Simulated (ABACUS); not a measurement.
Run report: NaF, geometry relaxation (part 2 of 2)

The same run, continued: NaF (2 atoms in the cell); Kohn-Sham DFT of a periodic cell, LDA, PseudoDojo NC SR 0.4.1 LDA stringent, no spin polarisation (ABACUS 3.10.1); cutoff 1210.91 eV, 8×8×8 k-mesh, fermi-dirac of 0.05 eV. The structure derives from an entry of the Crystallography Open Database.

Geometry of the input (Å; fractional positions):
```
0.0000  2.3200  2.3200
2.3200  0.0000  2.3200
2.3200  2.3200  0.0000
Na 0.0000  0.0000  0.0000
F  0.5000  0.5000  0.5000
```

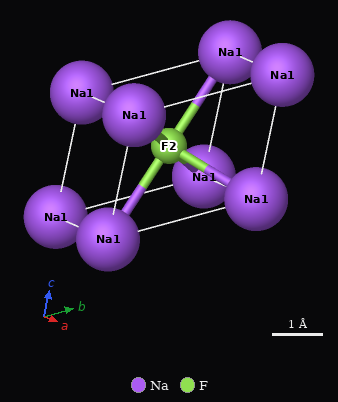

Figure 1. The geometry at step 1 of the log (ball-and-stick view of the cell of the calculation, seen slightly off an axis; atoms are numbered from 1 in the order of the input).

**Log, continued**
```
----------------------------------------------------------

 PW ALGORITHM --------------- ION=   1  ELEC=   4--------------------------------

 Density error is 6.41931749112e-05
                          Error Threshold = 1.10991377819e-05
----------------------------------------------------------
     Energy           Rydberg                 eV
----------------------------------------------------------
 E_KohnSham     -140.6038398887      -1913.0133831659
 E_Harris       -140.6467288420      -1913.5969173115
 E_Fermi        0.3000274926         4.0820834558
----------------------------------------------------------

 PW ALGORITHM --------------- ION=   1  ELEC=   5--------------------------------

 Density error is 1.56006303164e-06
                          Error Threshold = 4.01207343195e-07
----------------------------------------------------------
     Energy           Rydberg                 eV
----------------------------------------------------------
 E_KohnSham     -140.6038485060      -1913.0135004110
 E_Harris       -140.6084965900      -1913.0767408374
 E_Fermi        0.2997932284         4.0788961281
----------------------------------------------------------

 PW ALGORITHM --------------- ION=   1  ELEC=   6--------------------------------

 Density error is 5.47989538277e-08
                          Error Threshold = 9.75039394778e-09
----------------------------------------------------------
     Energy           Rydberg                 eV
----------------------------------------------------------
 E_KohnSham     -140.6038487286      -1913.0135034389
 E_Harris       -140.6018229245      -1912.9859409602
 E_Fermi        0.2997899390         4.0788513735
----------------------------------------------------------

 PW ALGORITHM --------------- ION=   1  ELEC=   7--------------------------------

 Density error is 8.87097539839e-09
                          Error Threshold = 3.42493461423e-10
----------------------------------------------------------
     Energy           Rydberg                 eV
----------------------------------------------------------
 E_KohnSham     -140.6038487315      -1913.0135034783
 E_KS(sigma->0) -140.6038487315      -1913.0135034783
 E_Harris       -140.6035308143      -1913.0091779935
 E_band         -17.5715868032       -239.0737034249
 E_one_elec     -77.8216031092       -1058.8172297794
 E_Hartree      45.0943848810        613.5405821863
 E_xc           -24.2417218612       -329.8255466439
 E_Ewald        -83.6349086420       -1137.9113092412
 E_entropy(-TS) 0.0000000000         0.0000000000
 E_descf        0.0000000000         0.0000000000
 E_exx          0.0000000000         0.0000000000
 E_Fermi        0.2998296652         4.0793918762
----------------------------------------------------------

 charge density convergence is achieved
 final etot is -1913.0135035 eV
 EFERMI = 4.0793918762 eV

 STATE ENERGY(eV) AND OCCUPATIONS    NSPIN == 1
[... levels at 8 further k points ...]

------------------------------------------------------------------------------------------
 TOTAL-FORCE (eV/Angstrom)
------------------------------------------------------------------------------------------
                       Na1         0.0000000000         0.0000000000         0.0000000000
                        F1         0.0000000000         0.0000000000         0.0000000000
------------------------------------------------------------------------------------------

----------------------------------------------------------------
 TOTAL-STRESS (KBAR)
----------------------------------------------------------------
       -44.7286691061        -0.0000000000        -0.0000000000
        -0.0000000000       -44.7286691061         0.0000000000
        -0.0000000000         0.0000000000       -44.7286691061
----------------------------------------------------------------
 TOTAL-PRESSURE: -44.728669 KBAR

 Largest gradient in force is 0.000000 eV/A.
 Threshold is 0.020000 eV/A.

 Largest gradient in stress is 44.728669 kbar.
 Threshold is 1.000000 kbar.

 Relaxation is not converged yet!
CARTESIAN COORDINATES ( UNIT =       6.200145049900 Bohr ).
    atom                   x                   y                   z     mag                  vx                  vy                  vz
tauc_Na1            0.0000000000        0.0000000000        0.0000000000  0.0000        0.0000000000        0.0000000000        0.0000000000
tauc_F1            0.6947815732        0.6947815732        0.6947815732  0.0000        0.0000000000        0.0000000000        0.0000000000

                          Volume (Bohr^3) = 159.874949
                             Volume (A^3) = 23.690995

 Lattice vectors: (Cartesian coordinate: in unit of a_0)
            -0.000000           +0.694782           +0.694782
            +0.694782           +0.000000           +0.694782
            +0.694782           +0.694782           +0.000000
 Reciprocal vectors: (Cartesian coordinate: in unit of 2 pi/a_0)
            -0.719651           +0.719651           +0.719651
            +0.719651           -0.719651           +0.719651
            +0.719651           +0.719651           -0.719651

 -------------------------------------------
 STEP OF RELAXATION : 2
 -------------------------------------------

[... set-up of the moved cell ...]

 PW ALGORITHM --------------- ION=   2  ELEC=   1--------------------------------
 Notice: Threshold on eigenvalues was too large.
 hsover_error=0.160000 > DRHO=0.000105
 Origin diag ethr = 0.010000
 New diag ethr = 0.000001

 Density error is 0.000063753980
                          Error Threshold = 0.000000657735
----------------------------------------------------------
     Energy           Rydberg                 eV
----------------------------------------------------------
 E_KohnSham     -140.6057894982      -1913.0399089641
 E_Harris       -140.6391957850      -1913.4944248131
 E_Fermi        0.3599132911         4.8968715454
----------------------------------------------------------

[... 2 further cycles ...]
 PW ALGORITHM --------------- ION=   2  ELEC=   4--------------------------------

 Density error is 0.000000001575
                          Error Threshold = 0.000000000807
----------------------------------------------------------
     Energy           Rydberg                 eV
----------------------------------------------------------
 E_KohnSham     -140.6058160158      -1913.0402697540
 E_KS(sigma->0) -140.6058160158      -1913.0402697540
 E_Harris       -140.6056278399      -1913.0377094900
 E_band         -17.0527820642       -232.0150028255
 E_one_elec     -75.3583462524       -1025.3029008899
 E_Hartree      44.1395472288        600.5493494524
 E_xc           -24.2684512032       -330.1892179982
 E_Ewald        -85.1185657890       -1158.0975003183
 E_entropy(-TS) 0.0000000000         0.0000000000
 E_descf        0.0000000000         0.0000000000
 E_exx          0.0000000000         0.0000000000
 E_Fermi        0.3599260175         4.8970446970
----------------------------------------------------------

 charge density convergence is achieved
 final etot is -1913.04026975402 eV
 EFERMI = 4.89704469700 eV

 STATE ENERGY(eV) AND OCCUPATIONS    NSPIN == 1
[... levels at 8 further k points ...]

------------------------------------------------------------------------------------------
 TOTAL-FORCE (eV/Angstrom)
------------------------------------------------------------------------------------------
                       Na1         0.0000000000         0.0000000000         0.0000000000
                        F1         0.0000000000         0.0000000000         0.0000000000
------------------------------------------------------------------------------------------

----------------------------------------------------------------
 TOTAL-STRESS (KBAR)
----------------------------------------------------------------
       -21.0606817127        -0.0000000000        -0.0000000000
        -0.0000000000       -21.0606817127         0.0000000000
        -0.0000000000         0.0000000000       -21.0606817127
----------------------------------------------------------------
 TOTAL-PRESSURE: -21.060682 KBAR

 Largest gradient in force is 0.000000 eV/A.
 Threshold is 0.020000 eV/A.

 Largest gradient in stress is 21.060682 kbar.
 Threshold is 1.000000 kbar.

 Relaxation is not converged yet!
CARTESIAN COORDINATES ( UNIT =       6.200145049900 Bohr ).
    atom                   x                   y                   z     mag                  vx                  vy                  vz
tauc_Na1            0.0000000000        0.0000000000        0.0000000000  0.0000        0.0000000000        0.0000000000        0.0000000000
tauc_F1            0.6864670753        0.6864670753        0.6864670753  0.0000        0.0000000000        0.0000000000        0.0000000000

                          Volume (Bohr^3) = 154.203660
                             Volume (A^3) = 22.850598

 Lattice vectors: (Cartesian coordinate: in unit of a_0)
            -0.000000           +0.686467           +0.686467
            +0.686467           +0.000000           +0.686467
            +0.686467           +0.686467           +0.000000
 Reciprocal vectors: (Cartesian coordinate: in unit of 2 pi/a_0)
            -0.728367           +0.728367           +0.728367
            +0.728367           -0.728367           +0.728367
            +0.728367           +0.728367           -0.728367

 -------------------------------------------
 STEP OF RELAXATION : 3
 -------------------------------------------

[... set-up of the moved cell ...]

 PW ALGORITHM --------------- ION=   3  ELEC=   1--------------------------------
 Notice: Threshold on eigenvalues was too large.
 hsover_error=0.160000 > DRHO=0.000067
 Origin diag ethr = 0.010000
 New diag ethr = 0.000000

 Density error is 0.000012414783
                          Error Threshold = 0.000000421180
----------------------------------------------------------
     Energy           Rydberg                 eV
----------------------------------------------------------
 E_KohnSham     -140.6062480768      -1913.0461482464
 E_Harris       -140.5910201865      -1912.8389621698
 E_Fermi        0.4074653515         5.5438505184
----------------------------------------------------------

[... 2 further cycles ...]
 PW ALGORITHM --------------- ION=   3  ELEC=   4--------------------------------

 Density error is 0.000000000245
                          Error Threshold = 0.000000000153
----------------------------------------------------------
     Energy           Rydberg                 eV
----------------------------------------------------------
 E_KohnSham     -140.6062533443      -1913.0462199139
 E_KS(sigma->0) -140.6062533443      -1913.0462199139
 E_Harris       -140.6063117823      -1913.0470150033
 E_band         -16.6819876742       -226.9700863350
 E_one_elec     -73.6541886195       -1002.1166467913
 E_Hartree      43.4856106924        591.6520864267
 E_xc           -24.2881524898       -330.4572677542
 E_Ewald        -86.1495229275       -1172.1243917950
 E_entropy(-TS) 0.0000000000         0.0000000000
 E_descf        0.0000000000         0.0000000000
 E_exx          0.0000000000         0.0000000000
 E_Fermi        0.4074658273         5.5438569920
----------------------------------------------------------

 charge density convergence is achieved
 final etot is -1913.04621991388 eV
 EFERMI = 5.54385699204 eV

 STATE ENERGY(eV) AND OCCUPATIONS    NSPIN == 1
 1/8 kpoint (Cartesian) = 0.00000 0.00000 0.00000 (2421 pws)
       1     -44.938872       0.003906
       2     -17.704624       0.003906
       3     -17.393114       0.003906
       4     -17.393114       0.003906
       5     -17.393114       0.003906
       6       1.150457       0.003906
       7       1.150457       0.003906
       8       1.150457       0.003906
       9       7.611551       0.000000
      10      20.390611       0.000000
      11      20.390611       0.000000
      12      20.390611       0.000000

 2/8 kpoint (Cartesian) = 0.09105 0.09105 0.09105 (2385 pws)
       1     -44.935677       0.031250
       2     -17.947435       0.031250
       3     -17.395460       0.031250
       4     -17.395460       0.031250
       5     -17.125125       0.031250
       6       0.806162       0.031250
       7       1.104135       0.031250
       8       1.104135       0.031250
       9       8.195276       0.000000
      10      18.574703       0.000000
      11      20.661372       0.000000
      12      20.661372       0.000000

 3/8 kpoint (Cartesian) = 0.18209 0.18209 0.18209 (2406 pws)
       1     -44.927957       0.031250
       2     -18.228450       0.031250
       3     -17.401109       0.031250
       4     -17.401109       0.031250
       5     -16.782203       0.031250
       6       0.109615       0.031250
       7       0.994004       0.031250
       8       0.994004       0.031250
       9       9.571210       0.000000
      10      16.464370       0.000000
      11      21.275853       0.000000
      12      21.275853       0.000000

 4/8 kpoint (Cartesian) = 0.27314 0.27314 0.27314 (2403 pws)
       1     -44.920230       0.031250
       2     -18.413348       0.031250
       3     -17.406723       0.031250
       4     -17.406723       0.031250
       5     -16.533659       0.031250
       6      -0.473039       0.031250
       7       0.886172       0.031250
       8       0.886172       0.031250
       9      11.138046       0.000000
      10      14.865414       0.000000
      11      21.699708       0.000000
      12      21.699708       0.000000

 5/8 kpoint (Cartesian) = 0.36418 0.36418 0.36418 (2392 pws)
       1     -44.917027       0.015625
       2     -18.477224       0.015625
       3     -17.409038       0.015625
       4     -17.409038       0.015625
       5     -16.442872       0.015625
       6      -0.692663       0.015625
       7       0.842148       0.015625
       8       0.842148       0.015625
       9      12.090108       0.000000
      10      13.995958       0.000000
      11      21.776750       0.000000
      12      21.776750       0.000000

 6/8 kpoint (Cartesian) = 0.00000 0.00000 0.18209 (2381 pws)
       1     -44.934627       0.023438
       2     -17.964505       0.023438
       3     -17.403893       0.023438
       4     -17.403893       0.023438
       5     -17.088774       0.023438
       6       0.746045       0.023438
       7       1.075356       0.023438
       8       1.075356       0.023438
       9       8.377920       0.000000
      10      18.331250       0.000000
      11      20.597859       0.000000
      12      20.597859       0.000000

[... levels at 2 further k points ...]

------------------------------------------------------------------------------------------
 TOTAL-FORCE (eV/Angstrom)
------------------------------------------------------------------------------------------
                       Na1         0.0000000000         0.0000000000         0.0000000000
                        F1         0.0000000000         0.0000000000         0.0000000000
------------------------------------------------------------------------------------------

----------------------------------------------------------------
 TOTAL-STRESS (KBAR)
----------------------------------------------------------------
        -0.9795976187         0.0000000000         0.0000000000
        -0.0000000000        -0.9795976187         0.0000000000
        -0.0000000000         0.0000000000        -0.9795976187
----------------------------------------------------------------
 TOTAL-PRESSURE: -0.979598 KBAR

 Largest gradient in force is 0.000000 eV/A.
 Threshold is 0.020000 eV/A.

 Largest gradient in stress is 0.979598 kbar.
 Threshold is 1.000000 kbar.

 Relaxation is converged!

 --------------------------------------------
 !FINAL_ETOT_IS -1913.0462199138812593 eV
 --------------------------------------------
```

**Trajectory as extended XYZ (Å, eV, eV/Å), 3 frames, from step=0 to step=2**
```
2
Lattice="0.0000 2.3200 2.3200 2.3200 0.0000 2.3200 2.3200 2.3200 0.0000" Properties=species:S:1:pos:R:3:forces:R:3 step=0 energy=-1913.01350 pressure_GPa=-4.47
Na    0.0000    0.0000    0.0000    0.0000   0.0000   0.0000
F     2.3200    2.3200    2.3200    0.0000   0.0000   0.0000
2
Lattice="-0.0000 2.2796 2.2796 2.2796 0.0000 2.2796 2.2796 2.2796 0.0000" Properties=species:S:1:pos:R:3:forces:R:3 step=1 energy=-1913.04027 pressure_GPa=-2.11
Na    0.0000    0.0000    0.0000    0.0000   0.0000   0.0000
F     2.2796    2.2796    2.2796    0.0000   0.0000   0.0000
2
Lattice="-0.0000 2.2523 2.2523 2.2523 0.0000 2.2523 2.2523 2.2523 0.0000" Properties=species:S:1:pos:R:3:forces:R:3 step=2 energy=-1913.04622 pressure_GPa=-0.10
Na    0.0000    0.0000    0.0000    0.0000   0.0000   0.0000
F     2.2523    2.2523    2.2523    0.0000   0.0000   0.0000
```

**Key numbers**

```csv
quantity,value
outcome,converged
space group (tolerance 0.01 Å),Fm-3m (225)
electrons treated,16
free energy,−1913.0462 eV
Fermi energy,5.544 eV
gap on the k-point mesh,6.46 eV
pressure,−0.10 GPa
final volume,22.85 Å³
largest force (length of the vector) at the end,under 0.001 eV/Å
final cell,"a = 3.185 Å, b = 3.185 Å, c = 3.185 Å, α = 60.00°, β = 60.00°, γ = 60.00°"
hardware,"4 threads of Intel Xeon (Sapphire Rapids), 16 GiB of memory available, shared host"
```
